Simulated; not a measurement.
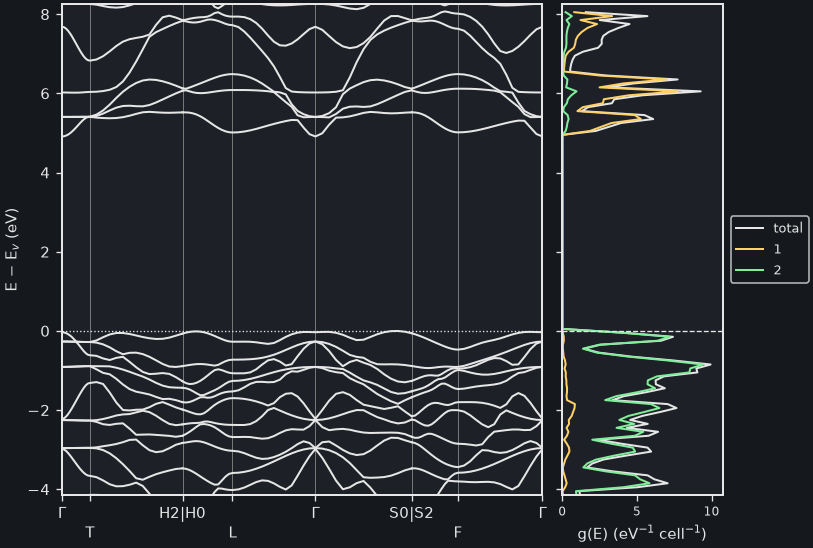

Band structure and density of states. Energies are counted from the top of the valence band. The partial curves are projected on Löwdin-orthogonalised atomic shells.

Calculation on MgScAlO4, space group R3m, 7 atoms in the cell.

Method: DFT r2SCAN, scalar-relativistic, plane waves, PAW, no spin polarisation, 12×12×12 k mesh, Gaussian smearing of 0.02 eV.

Q: Assign each number in the legend. The candidates: O 2p, Sc 3d.

A: 1 is Sc 3d; 2 is O 2p.

Q: What does the band structure say about the gap?

A: An insulator. The gap along this path is 4.91 eV, from the valence-band top between Γ and S0 to the conduction-band bottom at Γ; the smallest direct gap, at Γ, is only slightly larger at 4.95 eV.

Run time: the r2SCAN single point behind this (7 atoms in its input) needed 4.3 min on 2 threads of Arm Neoverse V1, with a peak memory of 1.5 GiB. The host was shared with other jobs. The program was a development build.
